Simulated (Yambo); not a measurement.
System: MoS₂, space group R3m, 3 atoms in the primitive cell; a = 3.160 Å, c = 18.450 Å (hexagonal axes). Starting point: LDA, PseudoDojo 0.4.1 SR LDA standard, no spin polarisation, no spin-orbit coupling, 4×4×4 k mesh, 1088 eV cutoff, fixed occupations (Yambo 5.3.0). Many-body step: G0W0 with frequency dependence of W plasmon pole, bands in the response 63, bands in the self-energy 63, cutoff of the response matrix 15 Ry and cutoff of exchange and Vxc 80 Ry.

In LDA the smallest gap over these k points is 1.16 eV, with direct gaps of 2.10 eV at Z, 2.47 eV at (0.00, 0.25, −0.25) and 3.21 eV at Γ.

> What does G0W0 give?

Over the k points that were corrected, the smallest gap goes from 1.16 eV in LDA (Z to (0.00, 0.25, −0.25)) to 1.74 eV in G0W0 (Z to (0.00, 0.25, −0.25)), a change of +0.58 eV (+51 %). Counted from the valence top, the lowest empty level moves by +0.49 eV at Z, +0.58 eV at (0.00, 0.25, −0.25) and +0.49 eV at Γ: a spread of 0.09 eV on a mean of 0.52 eV, so one scissor shift describes this level only roughly. Only two empty levels a point were corrected, so a higher one could drop under them. The top filled level also moves against the valence top, by −0.18 eV at Γ. The quasiparticle weight (renormalisation factor) is 0.78 for the top filled and first empty levels.

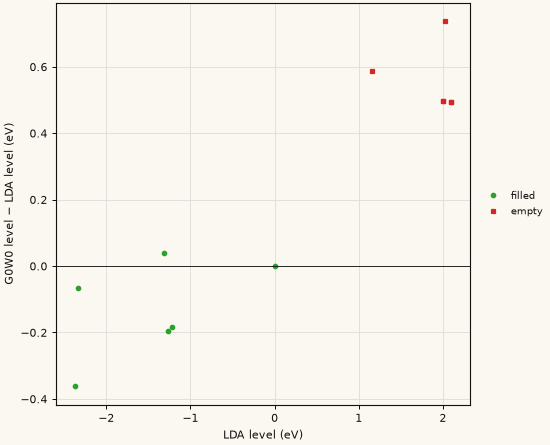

Change of each level from LDA to G0W0 against its LDA energy, both sets counted from their own valence top.

| k point | LDA direct gap (eV) | G0W0 direct gap (eV) |
| --- | --- | --- |
| Z | 2.10 | 2.59 |
| (0.00, 0.25, −0.25) | 2.47 | 3.02 |
| Γ | 3.21 | 3.89 |

The k mesh is coarse (spacing up to 0.58 Å⁻¹), so the values aren't converged. This k mesh misses the band edges, so its gaps are larger than the crystal's. The screening block or the number of bands is too small for a converged GW gap. Spin-orbit coupling is left out, which matters for Mo. Bands, cutoffs and mesh are finite, so these values aren't at the basis limit.

Time and hardware: the Yambo run behind this (3 atoms in its input) took 25 min of wall time on one thread of Arm Neoverse V2. The host was shared, so the time is rough. The ground-state run before it isn't counted.
